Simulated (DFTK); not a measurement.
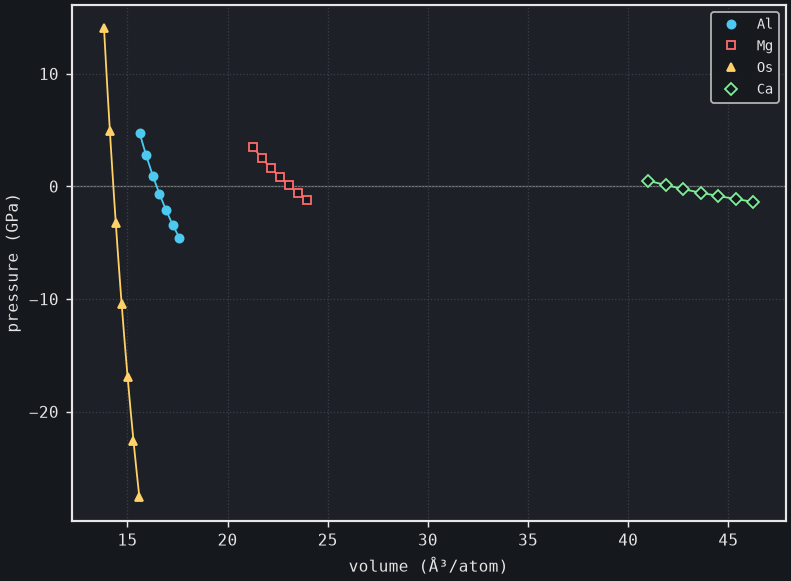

The picture above shows the pressure against volume, with one curve for each element, for Al, Ca, Mg and Os (all in space group Fm-3m (No. 225)).

How it was computed, with DFTK 0.8.2: plane-wave DFT, no spin polarisation; energies at scaled volumes of the given cell, shape and fractions fixed, counted from the fit's minimum, third-order Birch-Murnaghan fit. Level: PBE.

| setting | value |
| --- | --- |
| occupations | Fermi–Dirac |
| smearing width | 0.05 eV |
| potentials | dojo.nc.sr.pbe.v0_4_1.standard |

Settings that differ: Al: wave cutoff 707 eV, k mesh 11×11×11; Mg: wave cutoff 1140 eV, k mesh 10×10×10; Os: wave cutoff 1010 eV, k mesh 12×12×12; Ca: wave cutoff 1030 eV, k mesh 8×8×8.

Question: Order the curves by fitted equilibrium volume, smallest first.

Answer: Os 14.300, Al 16.462, Mg 23.132, Ca 42.144 Å³/atom.

Question: Order the curves by fitted bulk modulus, smallest first.

Answer: Ca 17.3, Mg 35.5, Al 79.6, Os 391.4 GPa.

Question: For Al: how does the pressure vary with volume?

Answer: It falls from 4.77 GPa at volume 15.61 Å³/atom to −4.57 GPa at 17.60 Å³/atom, and changes sign near 16.47 Å³/atom.

Timing: 4 timed runs behind this (PBE equation of state) took 2.5 to 7.7 min of wall time each, on one thread of various AMD EPYC and Intel Xeon processors. Launch command: `julia --threads=1 run.jl`. The hosts were shared with other jobs.
